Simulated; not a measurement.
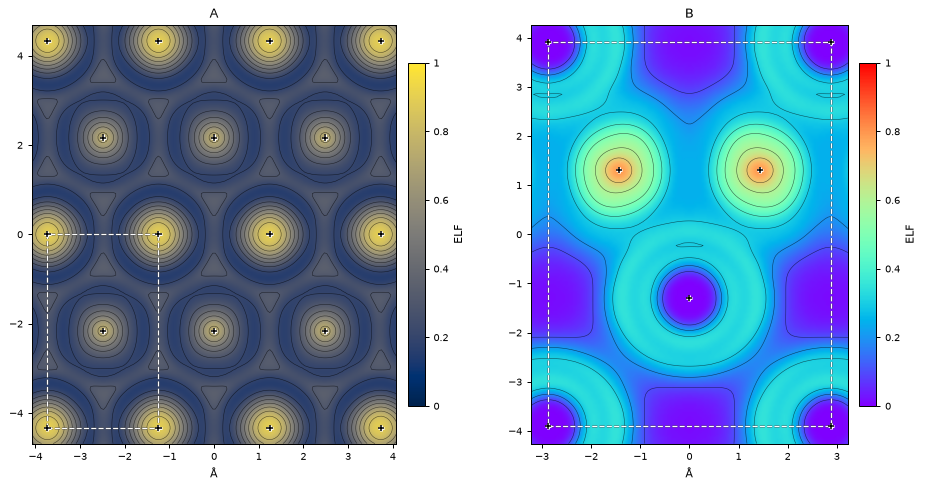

The electron localisation function of 2 systems, each on a plane through atoms (crosses mark nuclei in the plane).

Level of theory: DFT PBE, scalar-relativistic, plane waves, PAW.

System 1: SnAu, the (110) plane of the conventional cell. Space group P6₃/mmc; changed on purpose from its base cell (volume × 1.06, shape and atoms relaxed); computed pressure about −4 GPa in this cell.

System 2: FeNi, the (011̄) plane of the conventional cell. Space group P4/mmm; changed on purpose from its base cell (volume × 0.97, shape and atoms relaxed); computed pressure about 6 GPa in this cell; spin-polarised.

> Match each panel to its system.

Panel A is system 2, FeNi: the plane holds Fe and Ni. Fe–Fe (2.49 Å): the ELF is about 0.25 at the midpoint; no shared electron pair shows on this line. Panel B is system 1, SnAu: the plane holds Sn and Au. Au–Au (2.88 Å): the ELF is about 0.25 at the midpoint: no shared electron pair shows on this line.

Timing: of two timed runs behind this (PBE fixed-volume relaxation; inputs of 2 to 4 atoms), the shorter took 2 min of wall time and the longer 2.7 min, on one thread of Arm Neoverse N1. The hosts were shared, and the program was a development build.
